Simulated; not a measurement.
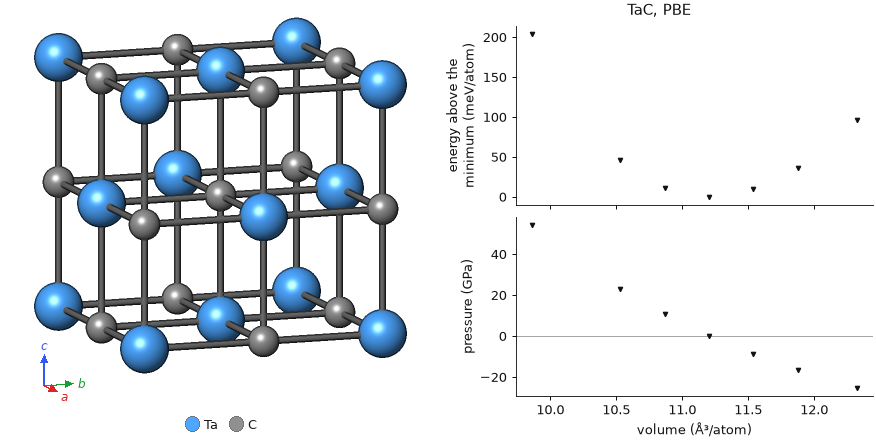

The figure shows the energy above the minimum and pressure against volume for TaC, space group Fm-3m (No. 225). The conventional cell is drawn beside the plot.

Cell as given: a = 3.164 Å, b = 3.164 Å, c = 3.164 Å, α = 60.00°, β = 60.00°, γ = 60.00°; 2 atoms.

Calculation: third-order Birch-Murnaghan fit to density functional energies at scaled volumes of the given relaxed cell, shape and atoms relaxed at each volume (as far as symmetry leaves them free); energies count from the fitted minimum; plane waves with PAW datasets, Γ-centred k mesh. Level: PBE, no spin polarisation.

- wave cutoff: 420 eV
- k mesh: 16×16×16
- occupations: Gaussian
- smearing width: 0.1 eV

The point at volume 10.195 Å³/atom is left out of the plot. What does the calculation give there?

```csv
volume (Å³/atom),energy above the minimum (meV/atom),pressure (GPa)
10.195,108.4,37.34
```

Wall-clock times with 2 atoms in the input, where recorded: PBE single point (7 runs), 2.6 to 3.7 s each on one thread of Arm Neoverse V1; PBE cell relaxation, 24 s on one thread of Arm Neoverse N1. This isn't a like-for-like benchmark. The hosts were shared, so the times are rough. The program was a development build.
